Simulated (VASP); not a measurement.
## In$_{2}$Au: geometry relaxation (part 2 of 2)

Continued. System: In$_{2}$Au (Fm-3m, 3 atoms in the cell). Method: Kohn-Sham DFT of a periodic cell, LDA, VASP PAW LDA potentials, recommended, no spin polarisation (VASP 6.6.1); cutoff 600 eV, 10×10×10 k-mesh, methfessel-paxton of 0.1 eV. The structure derives from an entry of the Crystallography Open Database.

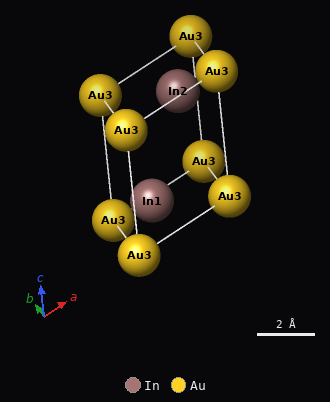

*The geometry at step 1 of the log (spheres-only view of the cell of the calculation, seen slightly off an axis; atoms are numbered from 1 in the order of the input).*

## Parts of OUTCAR, continued
```
  FORCE on cell =-STRESS in cart. coord.  units (eV):
  Direction    XX          YY          ZZ          XY          YZ          ZX
  --------------------------------------------------------------------------------------
  -------------------------------------------------------------------------------------
  Total       -0.5212211     -0.5212211     -0.5212211      0.0000000      0.0000000     -0.0000000
  in kB      -12.1521088    -12.1521088    -12.1521088      0.0000000      0.0000000     -0.0000000
  external PRESSURE =     -12.1521088 kB  Pullay stress =       0.0000000 kB

 VOLUME and BASIS-vectors are now :
 -----------------------------------------------------------------------------
  energy-cutoff  :      600.00
  volume of cell :       68.72
      direct lattice vectors                 reciprocal lattice vectors
     0.000000000  3.251000000  3.251000000    -0.153798831  0.153798831  0.153798831
     3.251000000  0.000000000  3.251000000     0.153798831 -0.153798831  0.153798831
     3.251000000  3.251000000  0.000000000     0.153798831  0.153798831 -0.153798831

 POSITION                                       TOTAL-FORCE (eV/Angst)
 -----------------------------------------------------------------------------------
      1.62550      1.62550      1.62550        -0.000000     -0.000000     -0.000000
      4.87650      4.87650      4.87650         0.000000      0.000000      0.000000
      0.00000      0.00000      0.00000         0.000000      0.000000      0.000000
 -----------------------------------------------------------------------------------
    total drift:                               -0.000000     -0.000000      0.000000

  FREE ENERGIE OF THE ION-ELECTRON SYSTEM (eV)
  ---------------------------------------------------
  free  energy   TOTEN  =       -11.6849685157 eV

  energy  without entropy=      -11.6833998112  energy(sigma->0) =      -11.68444561

--------------------------------------- Ionic step        2  -------------------------------------------

 number of electron      37.0000004 magnetization

------------------------ aborting loop because EDIFF is reached ----------------------------------------

  FORCE on cell =-STRESS in cart. coord.  units (eV):
  Direction    XX          YY          ZZ          XY          YZ          ZX
  --------------------------------------------------------------------------------------
  -------------------------------------------------------------------------------------
  Total        0.3023581      0.3023581      0.3023581      0.0000000      0.0000000      0.0000000
  in kB        7.2296566      7.2296566      7.2296566      0.0000000      0.0000000      0.0000000
  external PRESSURE =       7.2296566 kB  Pullay stress =       0.0000000 kB

 VOLUME and BASIS-vectors are now :
 -----------------------------------------------------------------------------
  energy-cutoff  :      600.00
  volume of cell :       67.01
      direct lattice vectors                 reciprocal lattice vectors
     0.000000000  3.223751106  3.223751106    -0.155098822  0.155098822  0.155098822
     3.223751106 -0.000000000  3.223751106     0.155098822 -0.155098822  0.155098822
     3.223751106  3.223751106 -0.000000000     0.155098822  0.155098822 -0.155098822

 POSITION                                       TOTAL-FORCE (eV/Angst)
 -----------------------------------------------------------------------------------
      1.61188      1.61188      1.61188         0.000000      0.000000     -0.000000
      4.83563      4.83563      4.83563        -0.000000     -0.000000      0.000000
      0.00000      3.22375      3.22375         0.000000      0.000000      0.000000
 -----------------------------------------------------------------------------------
    total drift:                               -0.000000     -0.000000      0.000000

  FREE ENERGIE OF THE ION-ELECTRON SYSTEM (eV)
  ---------------------------------------------------
  free  energy   TOTEN  =       -11.6881481188 eV

  energy  without entropy=      -11.6870901853  energy(sigma->0) =      -11.68779547

--------------------------------------- Ionic step        3  -------------------------------------------

 number of electron      37.0000002 magnetization

 Free energy of the ion-electron system (eV)
  ---------------------------------------------------
  ext. energy  EPLUGINS =         0.00000000
  ---------------------------------------------------
  free energy    TOTEN  =       -11.68938668 eV

  energy without entropy =      -11.68808947  energy(sigma->0) =      -11.68895427

 E-fermi :   8.0698     XC(G=0): -11.1272     alpha+bet :-13.4076

 val. band max:        8.0697339052   @ k =  -0.4000   0.2000   0.0000
 cond. band min:       8.1277634501   @ k =   0.4000   0.1000   0.0000
 fundamental gap:      0.0580295448
 Fermi energy:         8.0698166162

 k-point     1 :       0.0000    0.0000    0.0000
  band No.  band energies     occupation
      1      -6.8031      2.00000
      2      -6.8031      2.00000
      3      -6.6411      2.00000
      4      -6.6411      2.00000
      5      -6.6411      2.00000
      6      -6.3454      2.00000
      7      -6.3454      2.00000
      8      -6.3454      2.00000
      9      -6.1304      2.00000
     10      -6.1304      2.00000
     11      -2.0942      2.00000
     12       2.3310      2.00000
     13       2.3310      2.00000
     14       2.3310      2.00000
     15       3.2357      2.00000
     16       3.2357      2.00000
     17       8.3541     -0.00044
     18      11.2112      0.00000
     19      11.2112      0.00000
     20      11.2112      0.00000
     21      11.8859      0.00000
     22      11.8859      0.00000

 k-point     2 :       0.1000    0.0000    0.0000
  band No.  band energies     occupation
      1      -6.7872      2.00000
      2      -6.7872      2.00000
      3      -6.6418      2.00000
      4      -6.6336      2.00000
      5      -6.6336      2.00000
      6      -6.3520      2.00000
      7      -6.3520      2.00000
      8      -6.3477      2.00000
      9      -6.1482      2.00000
     10      -6.1482      2.00000
     11      -1.9721      2.00000
     12       2.2456      2.00000
     13       2.3659      2.00000
     14       2.3659      2.00000
     15       3.2216      2.00000
     16       3.2216      2.00000
     17       8.1383      0.09100
     18       9.9069     -0.00000
     19      10.7022      0.00000
     20      10.7022      0.00000
     21      11.9504      0.00000
     22      12.2595      0.00000

 k-point     3 :       0.2000    0.0000    0.0000
  band No.  band energies     occupation
      1      -6.7409      2.00000
      2      -6.7409      2.00000
      3      -6.6381      2.00000
      4      -6.6117      2.00000
      5      -6.6117      2.00000
      6      -6.3714      2.00000
      7      -6.3714      2.00000
      8      -6.3601      2.00000
      9      -6.1990      2.00000
     10      -6.1990      2.00000
     11      -1.6128      2.00000
     12       2.0362      2.00000
     13       2.4534      2.00000
     14       2.4534      2.00000
     15       3.1927      2.00000
     16       3.1927      2.00000
     17       6.8852      2.00000
     18       9.4293     -0.00000
     19      10.0257     -0.00000
     20      10.0257     -0.00000
     21      11.9495      0.00000
     22      12.3132      0.00000

 k-point     4 :       0.3000    0.0000    0.0000
  band No.  band energies     occupation
      1      -6.6691      2.00000
      2      -6.6691      2.00000
      3      -6.6202      2.00000
      4      -6.5778      2.00000
      5      -6.5778      2.00000
      6      -6.4023      2.00000
      7      -6.4023      2.00000
      8      -6.3905      2.00000
      9      -6.2759      2.00000
     10      -6.2759      2.00000
     11      -1.0487      2.00000
     12       1.7984      2.00000
     13       2.5466      2.00000
     14       2.5466      2.00000
     15       3.1811      2.00000
     16       3.1811      2.00000
     17       5.2568      2.00000
     18       9.4587     -0.00000
     19       9.4587     -0.00000
     20       9.5744     -0.00000
     21      11.4896      0.00000
     22      12.0620      0.00000

 k-point     5 :       0.4000    0.0000    0.0000
  band No.  band energies     occupation
      1      -6.5862      2.00000
      2      -6.5795      2.00000
      3      -6.5795      2.00000
      4      -6.5354      2.00000
      5      -6.5354      2.00000
      6      -6.4425      2.00000
      7      -6.4425      2.00000
      8      -6.4358      2.00000
      9      -6.3695      2.00000
     10      -6.3695      2.00000
     11      -0.3940      2.00000
     12       1.6100      2.00000
     13       2.5995      2.00000
     14       2.5995      2.00000
     15       3.2030      2.00000
     16       3.2030      2.00000
     17       3.9213      2.00000
     18       9.0759     -0.00000
     19       9.0759     -0.00000
     20       9.7812     -0.00000
     21      11.0482      0.00000
     22      11.8451      0.00000

 [... the levels of 18 k-points are left out ...]

 k-point    24 :       0.4000    0.3000    0.0000
  band No.  band energies     occupation
      1      -6.7444      2.00000
      2      -6.7096      2.00000
      3      -6.5200      2.00000
      4      -6.5192      2.00000
      5      -6.5108      2.00000
      6      -6.4973      2.00000
      7      -6.4453      2.00000
      8      -6.4412      2.00000
      9      -6.3240      2.00000
     10      -6.1554      2.00000
     11      -0.0530      2.00000
     12       1.6245      2.00000
     13       2.6945      2.00000
     14       2.8083      2.00000
     15       2.9824      2.00000
     16       3.2065      2.00000
     17       5.0862      2.00000
     18       6.3296      2.00000
     19       6.9308      2.00000
     20       8.4914     -0.00000
     21      11.1047      0.00000
     22      15.0334      0.00000

 [... further k-points ...]

------------------------ aborting loop because EDIFF is reached ----------------------------------------

  FORCE on cell =-STRESS in cart. coord.  units (eV):
  Direction    XX          YY          ZZ          XY          YZ          ZX
  --------------------------------------------------------------------------------------
  -------------------------------------------------------------------------------------
  Total       -0.0007538     -0.0007538     -0.0007538      0.0000000     -0.0000000      0.0000000
  in kB       -0.0178704     -0.0178704     -0.0178704      0.0000000     -0.0000000      0.0000000
  external PRESSURE =      -0.0178704 kB  Pullay stress =       0.0000000 kB

 VOLUME and BASIS-vectors are now :
 -----------------------------------------------------------------------------
  energy-cutoff  :      600.00
  volume of cell :       67.58
      direct lattice vectors                 reciprocal lattice vectors
     0.000000000  3.232997500  3.232997500    -0.154655239  0.154655239  0.154655239
     3.232997500 -0.000000000  3.232997500     0.154655239 -0.154655239  0.154655239
     3.232997500  3.232997500 -0.000000000     0.154655239  0.154655239 -0.154655239

 POSITION                                       TOTAL-FORCE (eV/Angst)
 -----------------------------------------------------------------------------------
      1.61650      1.61650      1.61650         0.000000     -0.000000      0.000000
      4.84950      4.84950      4.84950        -0.000000      0.000000     -0.000000
      0.00000      0.00000      0.00000        -0.000000      0.000000     -0.000000
 -----------------------------------------------------------------------------------
    total drift:                               -0.000000     -0.000000      0.000000

  FREE ENERGIE OF THE ION-ELECTRON SYSTEM (eV)
  ---------------------------------------------------
  free  energy   TOTEN  =       -11.6893866753 eV

  energy  without entropy=      -11.6880894704  energy(sigma->0) =      -11.68895427

 reached required accuracy - stopping structural energy minimisation
```

## CONTCAR
```
In2Au
   1.00000000000000
     0.0000000000000000    3.2329974997722255    3.2329974997722255
     3.2329974997722255   -0.0000000000000000    3.2329974997722255
     3.2329974997722255    3.2329974997722255   -0.0000000000000000
  In              Au
     2     1
Direct
     0.2500000000000000    0.2500000000000000    0.2500000000000000
     0.7500000000000000    0.7500000000000000    0.7500000000000000
     0.0000000000000000    0.0000000000000000    0.0000000000000000

  0.00000000E+00  0.00000000E+00  0.00000000E+00
  0.00000000E+00  0.00000000E+00  0.00000000E+00
  0.00000000E+00  0.00000000E+00  0.00000000E+00
```

## Trajectory as extended XYZ (Å, eV, eV/Å), 3 frames, from step=0 to step=2
```
3
Lattice="0.0000 3.2510 3.2510 3.2510 0.0000 3.2510 3.2510 3.2510 0.0000" Properties=species:S:1:pos:R:3:forces:R:3 step=0 energy=-11.68497
In    1.6255    1.6255    1.6255    0.0000   0.0000   0.0000
In    4.8765    4.8765    4.8765    0.0000   0.0000   0.0000
Au    0.0000    0.0000    0.0000    0.0000   0.0000   0.0000
3
Lattice="0.0000 3.2238 3.2238 3.2238 -0.0000 3.2238 3.2238 3.2238 -0.0000" Properties=species:S:1:pos:R:3:forces:R:3 step=1 energy=-11.68815
In    1.6119    1.6119    1.6119    0.0000   0.0000   0.0000
In    4.8356    4.8356    4.8356    0.0000   0.0000   0.0000
Au    0.0000    3.2238    3.2238    0.0000   0.0000   0.0000
3
Lattice="0.0000 3.2330 3.2330 3.2330 -0.0000 3.2330 3.2330 3.2330 -0.0000" Properties=species:S:1:pos:R:3:forces:R:3 step=2 energy=-11.68939
In    1.6165    1.6165    1.6165    0.0000   0.0000   0.0000
In    4.8495    4.8495    4.8495    0.0000   0.0000   0.0000
Au    0.0000    0.0000    0.0000    0.0000   0.0000   0.0000
```

The run was set up as follows.

## INCAR
```
SYSTEM = In2Au
ALGO     = Normal         ! electronic algorithm
EDIFF    = 1E-6           ! SCF threshold, eV
EDIFFG   = -0.01          ! ionic threshold
ENCUT    = 600            ! plane-wave cutoff, eV
GGA      = CA             ! functional
IBRION   = 2              ! ionic algorithm
ISIF     = 3              ! what is computed and relaxed
ISMEAR   = 1              ! smearing method
LASPH    = .True.         ! aspherical terms in the spheres
LCHARG   = .False.        ! write CHGCAR
LREAL    = .False.        ! projectors in reciprocal space
LWAVE    = .False.        ! write WAVECAR
NELM     = 80             ! most SCF steps
NSW      = 90             ! ionic steps
PREC     = Accurate       ! precision mode
SIGMA    = 0.1            ! smearing width, eV
```

## KPOINTS
```
k-points
0
Gamma
  10 10 10
  0 0 0
```

## POSCAR
```
In2Au
1.0
    0.0000000000      3.2510000000      3.2510000000
    3.2510000000      0.0000000000      3.2510000000
    3.2510000000      3.2510000000      0.0000000000
In Au
2 1
Direct
    0.2500000000      0.2500000000      0.2500000000
    0.7500000000      0.7500000000      0.7500000000
    0.0000000000      0.0000000000      0.0000000000
```

Command:
```bash
cat potpaw_LDA.64/In_d/POTCAR potpaw_LDA.64/Au/POTCAR > POTCAR
mpirun -np 1 vasp_std > vasp.out
```

## Summary

- outcome: converged
- space group (tolerance 0.01 Å): Fm-3m (225)
- electrons treated: 37
- free energy: −11.6894 eV
- Fermi energy: 8.070 eV
- gap on the k-point mesh: none (metallic)
- pressure: 0.00 GPa
- final volume: 67.58 Å³
- largest force (length of the vector) at the end: under 0.001 eV/Å
- final cell: a = 4.572 Å, b = 4.572 Å, c = 4.572 Å, α = 60.00°, β = 60.00°, γ = 60.00°
- hardware: 1 thread of Intel Xeon (Granite Rapids), 192 GiB of memory available, shared host
- wall time: 2.4 min
- peak memory: 0.25 GiB

Spin–orbit coupling is left out, which matters for Au.
